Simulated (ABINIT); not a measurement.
# Phonon calculation, with input and output: BiTe (part 2 of 2)

Continued. System: BiTe (Fm-3m, 2 atoms in the cell). Method: Kohn-Sham DFT of a periodic cell, LDA, spin-orbit coupling, HGH LDA, no spin polarisation (ABINIT 10.8.3); cutoff 489.81 eV, 4×4×4 k-mesh, fermi-dirac of 0.05 eV. The structure derives from an entry of the Crystallography Open Database.

Geometry of the input (Å; fractional positions):
```
0.0000  3.2350  3.2350
3.2350  0.0000  3.2350
3.2350  3.2350  0.0000
Bi 0.0000  0.0000  0.0000
Te 0.5000  0.5000  0.5000
```

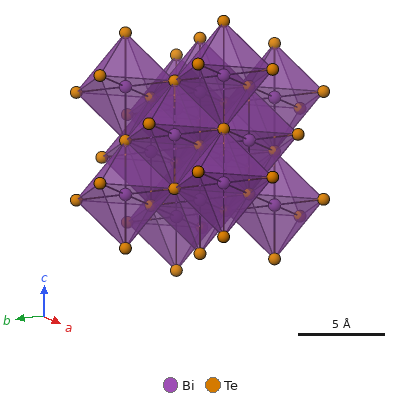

The structure as given in the input (polyhedral view of the cell 4 times as large as that of the calculation, set on its symmetry axes, seen at an oblique angle; polyhedra are completed across the faces of the cell). An atom can appear more than once, as a periodic image.

Log, continued:
```
 ------------------------------------------------
 Atom  Sphere_radius  Integrated_density
    1        2.00000          1.48851975
    2        2.00000          2.16762567
================================================================================

 ----iterations are completed or convergence reached----

 Mean square residual over all n,k,spin=   48.337E-17; max=  77.203E-16
 reduced coordinates (array xred) for    2 atoms
       0.000000000000      0.000000000000      0.000000000000
       0.500000000000      0.500000000000      0.500000000000
 rms dE/dt=  0.0000E+00; max dE/dt=  0.0000E+00; dE/dt below (all hartree)
    1       0.000000000000      0.000000000000      0.000000000000
    2       0.000000000000      0.000000000000      0.000000000000

 cartesian coordinates (angstrom) at end:
    1      0.00000000000000     0.00000000000000     0.00000000000000
    2      3.23500000000000     3.23500000000000     3.23500000000000

 cartesian forces (hartree/bohr) at end:
    1     -0.00000000000000    -0.00000000000000    -0.00000000000000
    2     -0.00000000000000    -0.00000000000000    -0.00000000000000
 frms,max,avg= 0.0000000E+00 0.0000000E+00   0.000E+00  0.000E+00  0.000E+00 h/b

 cartesian forces (eV/Angstrom) at end:
    1     -0.00000000000000    -0.00000000000000    -0.00000000000000
    2     -0.00000000000000    -0.00000000000000    -0.00000000000000
 frms,max,avg= 0.0000000E+00 0.0000000E+00   0.000E+00  0.000E+00  0.000E+00 e/A
 length scales=  1.889726125908  1.889726125908  1.889726125908 bohr
              =  1.000000000000  1.000000000000  1.000000000000 angstroms
 Fermi (or HOMO) energy (hartree) =   0.05037   Average Vxc (hartree)=  -0.31366
 Eigenvalues (hartree) for nkpt=  10  k points:
 kpt#   1, nband= 24, wtk=  0.09375, kpt= -0.1250 -0.2500  0.0000 (reduced coord)
  -0.42385   -0.42385   -0.28076   -0.28076   -0.07617   -0.07617   -0.03926   -0.03926
  -0.00844   -0.00844    0.03593    0.03593    0.10842    0.10842    0.14523    0.14523
   0.19648    0.19648    0.28176    0.28176    0.29071    0.29071    0.32981    0.32981
      occupation numbers for kpt#   1
   1.00000    1.00000    1.00000    1.00000    1.00000    1.00000    1.00000    1.00000
   1.00000    1.00000    0.99961    0.99961    0.00000    0.00000    0.00000    0.00000
   0.00000    0.00000    0.00000    0.00000    0.00000    0.00000    0.00000    0.00000
 prteigrs : prtvol=0 or 1, do not print more k-points.

--- !EnergyTerms
iteration_state     : {dtset: 1, }
comment             : Components of total free energy in Hartree
kinetic             :  4.18205220622649E+00
hartree             :  7.66305193672923E-01
xc                  : -3.13802301271659E+00
Ewald energy        : -1.41111425350941E+01
psp_core            :  1.81432350767300E+00
local_psp           : -3.53332548684454E+00
non_local_psp       :  1.17905263267124E-01
internal            : -1.39019048638157E+01
'-kT*entropy'       : -1.36928438743285E-04
total_energy        : -1.39020417922545E+01
total_energy_eV     : -3.78293828816806E+02
band_energy         : -1.79297496044298E+00
...

 Cartesian components of stress tensor (hartree/bohr^3)
  sigma(1 1)=  4.91963573E-05  sigma(3 2)=  0.00000000E+00
  sigma(2 2)=  4.91963573E-05  sigma(3 1)=  0.00000000E+00
  sigma(3 3)=  4.91963573E-05  sigma(2 1)=  0.00000000E+00

-Cartesian components of stress tensor (GPa)         [Pressure= -1.4474E+00 GPa]
- sigma(1 1)=  1.44740680E+00  sigma(3 2)=  0.00000000E+00
- sigma(2 2)=  1.44740680E+00  sigma(3 1)=  0.00000000E+00
- sigma(3 3)=  1.44740680E+00  sigma(2 1)=  0.00000000E+00

================================================================================
== DATASET  2 ==================================================================

--- !DatasetInfo
iteration_state: {dtset: 2, }
dimensions: {natom: 2, nkpt: 128, mband: 24, nsppol: 1, nspinor: 2, nspden: 1, mpw: 1684, }
cutoff_energies: {ecut:  18.0, pawecutdg:  -1.0, }
electrons: {nelect:   1.10000000E+01, charge:   0.00000000E+00, occopt:   3.00000000E+00, tsmear:   1.83747000E-03, }
meta: {optdriver: 1, rfphon: 1, }
...

 mkfilename : getwfk/=0, take file _WFK from output of DATASET   1.

 Exchange-correlation functional for the present dataset will be:
  LDA: Perdew-Wang 92 LSD fit to Ceperley-Alder data - ixc=7
  J.P.Perdew and Y.Wang, PRB 45, 13244 (1992)

 Real(R)+Recip(G) space primitive vectors, cartesian coordinates (Bohr,Bohr^-1):
 R(1)=  0.0000000  6.1132640  6.1132640  G(1)= -0.0817894  0.0817894  0.0817894
 R(2)=  6.1132640  0.0000000  6.1132640  G(2)=  0.0817894 -0.0817894  0.0817894
 R(3)=  6.1132640  6.1132640  0.0000000  G(3)=  0.0817894  0.0817894 -0.0817894
 Unit cell volume ucvol=  4.5692977E+02 bohr^3
 Angles (23,13,12)=  6.00000000E+01  6.00000000E+01  6.00000000E+01 degrees
 setup1 : take into account q-point for computing boxcut.

 getcut: wavevector=  0.0000  0.0000  0.0000  ngfft=  36  36  36
         ecut(hartree)=     18.000   => boxcut(ratio)=   2.18028
--------------------------------------------------------------------------------

 ==>  initialize data related to q vector <==

 The list of irreducible perturbations for this q vector is:
    1)    idir= 1    ipert=   1
    2)    idir= 1    ipert=   2

================================================================================

 The perturbation idir=   2  ipert=   1 is
 symmetric of a previously calculated perturbation.
 So, its SCF calculation is not needed.

 The perturbation idir=   3  ipert=   1 is
 symmetric of a previously calculated perturbation.
 So, its SCF calculation is not needed.

 The perturbation idir=   2  ipert=   2 is
 symmetric of a previously calculated perturbation.
 So, its SCF calculation is not needed.

 The perturbation idir=   3  ipert=   2 is
 symmetric of a previously calculated perturbation.
 So, its SCF calculation is not needed.

--------------------------------------------------------------------------------
 Perturbation wavevector (in red.coord.)   0.000000  0.000000  0.000000
 Perturbation : displacement of atom   1   along direction   1
 Found     4 symmetries that leave the perturbation invariant.
 symkpt : the number of k-points, thanks to the symmetries,
 is reduced to    40 .

--------------------------------------------------------------------------------

--------------------------------------------------------------------------------

 dfpt_looppert : total number of electrons, from k and k+q
  fully or partially occupied states are    1.100000E+01 and    1.100000E+01.
 Initialisation of the first-order wave-functions :
  ireadwf=   0

--- !BeginCycle
iteration_state: {dtset: 2, }
solver: {iscf: 7, nstep: 80, nline: 4, wfoptalg: 0, }
tolerances: {tolvrs: 1.00E-09, }
...

     iter   2DEtotal(Ha)        deltaE(Ha) residm    vres2
-ETOT  1   19.274250605065     -1.238E+02 1.263E+00 4.752E+04
 ETOT  2   1.8766991587296     -1.740E+01 6.172E-02 8.001E+02
 ETOT  3   1.6176671716416     -2.590E-01 8.772E-03 1.682E+01
 ETOT  4   1.6133166333528     -4.351E-03 7.926E-04 2.207E-01
 ETOT  5   1.6132689554467     -4.768E-05 5.594E-05 2.615E-03
 ETOT  6   1.6132683229305     -6.325E-07 2.212E-05 1.487E-05
 ETOT  7   1.6132683194655     -3.465E-09 1.370E-06 6.434E-08
 ETOT  8   1.6132683194455     -2.001E-11 1.033E-06 2.065E-10

 At SCF step    8       vres2   =  2.07E-10 < tolvrs=  1.00E-09 =>converged.
================================================================================

 ----iterations are completed or convergence reached----

 Mean square residual over all n,k,spin=   51.560E-10; max=  10.327E-07

 2DEtotal=    0.1613268319E+01 Ha. Also 2DEtotal=    0.438992673588E+02 eV
    (2DErelax=   -1.4148960206E+02 Ha. 2DEnonrelax=    1.4310287038E+02 Ha)
    (  non-var. 2DEtotal :    1.6132674000E+00 Ha)

--------------------------------------------------------------------------------
 Perturbation wavevector (in red.coord.)   0.000000  0.000000  0.000000
 Perturbation : displacement of atom   2   along direction   1
 Found     4 symmetries that leave the perturbation invariant.
 symkpt : the number of k-points, thanks to the symmetries,
 is reduced to    40 .

--------------------------------------------------------------------------------

--------------------------------------------------------------------------------

 dfpt_looppert : total number of electrons, from k and k+q
  fully or partially occupied states are    1.100000E+01 and    1.100000E+01.
 Initialisation of the first-order wave-functions :
  ireadwf=   0

--- !BeginCycle
iteration_state: {dtset: 2, }
solver: {iscf: 7, nstep: 80, nline: 4, wfoptalg: 0, }
tolerances: {tolvrs: 1.00E-09, }
...

     iter   2DEtotal(Ha)        deltaE(Ha) residm    vres2
-ETOT  1   52.213697353670     -2.142E+02 1.688E+00 1.259E+05
 ETOT  2   1.8617042882002     -5.035E+01 1.232E-01 7.440E+02
 ETOT  3   1.6301067680758     -2.316E-01 3.208E-02 5.613E+01
 ETOT  4   1.6135869482497     -1.652E-02 3.558E-03 1.861E-01
 ETOT  5   1.6135486529107     -3.830E-05 4.436E-04 3.430E-03
 ETOT  6   1.6135479891072     -6.638E-07 7.145E-05 3.673E-05
 ETOT  7   1.6135479799277     -9.180E-09 2.173E-05 3.856E-07
 ETOT  8   1.6135479797989     -1.288E-10 4.954E-06 2.935E-09
 ETOT  9   1.6135479797968     -2.046E-12 1.210E-06 2.242E-11

 At SCF step    9       vres2   =  2.24E-11 < tolvrs=  1.00E-09 =>converged.
================================================================================

 ----iterations are completed or convergence reached----

 Mean square residual over all n,k,spin=   82.650E-10; max=  12.095E-07

 2DEtotal=    0.1613547980E+01 Ha. Also 2DEtotal=    0.439068773047E+02 eV
    (2DErelax=   -2.6483494433E+02 Ha. 2DEnonrelax=    2.6644849231E+02 Ha)
    (  non-var. 2DEtotal :    1.6135475662E+00 Ha)

================================================================================

 ---- first-order wavefunction calculations are completed ----

 ==> Compute Derivative Database <==

  Dynamical matrix, in cartesian coordinates,
   if specified in the inputs, asr has been imposed
     j1       j2             matrix element
  dir pert dir pert     real part    imaginary part

   1    1   1    1         0.0215839948         0.0000000000
   1    1   1    2        -0.0215839948         0.0000000000

   2    1   2    1         0.0215839948         0.0000000000
   2    1   2    2        -0.0215839948         0.0000000000

   3    1   3    1         0.0215839948         0.0000000000
   3    1   3    2        -0.0215839948         0.0000000000

   1    2   1    1        -0.0215840178         0.0000000000
   1    2   1    2         0.0215840178         0.0000000000

   2    2   2    1        -0.0215840178         0.0000000000
   2    2   2    2         0.0215840178         0.0000000000

   3    2   3    1        -0.0215840178         0.0000000000
   3    2   3    2         0.0215840178         0.0000000000

  Phonon wavevector (reduced coordinates) :  0.00000  0.00000  0.00000
 Phonon energies in Hartree :
   0.000000E+00  0.000000E+00  0.000000E+00  3.865915E-04  3.865915E-04
   3.865915E-04
 Phonon frequencies in cm-1    :
   0.000000E+00  0.000000E+00  0.000000E+00  8.484703E+01  8.484703E+01
   8.484703E+01

== END DATASET(S) ==============================================================
================================================================================

 -outvars: echo values of variables after computation  --------
            acell      1.8897261259E+00  1.8897261259E+00  1.8897261259E+00 Bohr
           etotal1    -1.3902041792E+01
           etotal2     1.6135479798E+00
            fcart1    -0.0000000000E+00 -0.0000000000E+00 -0.0000000000E+00
                      -0.0000000000E+00 -0.0000000000E+00 -0.0000000000E+00
            fcart2     0.0000000000E+00  0.0000000000E+00  0.0000000000E+00
                       0.0000000000E+00  0.0000000000E+00  0.0000000000E+00
            rprim      0.0000000000E+00  3.2350000000E+00  3.2350000000E+00
                       3.2350000000E+00  0.0000000000E+00  3.2350000000E+00
                       3.2350000000E+00  3.2350000000E+00  0.0000000000E+00
           strten1     4.9196357271E-05  4.9196357271E-05  4.9196357271E-05
                       0.0000000000E+00  0.0000000000E+00  0.0000000000E+00
           strten2     0.0000000000E+00  0.0000000000E+00  0.0000000000E+00
                       0.0000000000E+00  0.0000000000E+00  0.0000000000E+00
           xangst      0.0000000000E+00  0.0000000000E+00  0.0000000000E+00
                       3.2350000000E+00  3.2350000000E+00  3.2350000000E+00
             xred      0.0000000000E+00  0.0000000000E+00  0.0000000000E+00
                       5.0000000000E-01  5.0000000000E-01  5.0000000000E-01
 Calculation completed.
```

Key numbers:

| quantity | value |
| --- | --- |
| outcome | converged |
| space group (tolerance 0.01 Å) | Fm-3m (225) |
| electrons treated | 11 |
| free energy | −378.2938 eV |
| Fermi energy | 1.371 eV |
| pressure | −1.45 GPa |
| largest force (length of the vector) | under 0.001 eV/Å |
| wall time | 4.3 min |
| peak memory | 0.21 GiB |

Remarks:

Points of doubt noted for this run: k mesh coarse for metal response.

Hardware used: one thread of Arm Neoverse V1. The host was shared with other jobs.
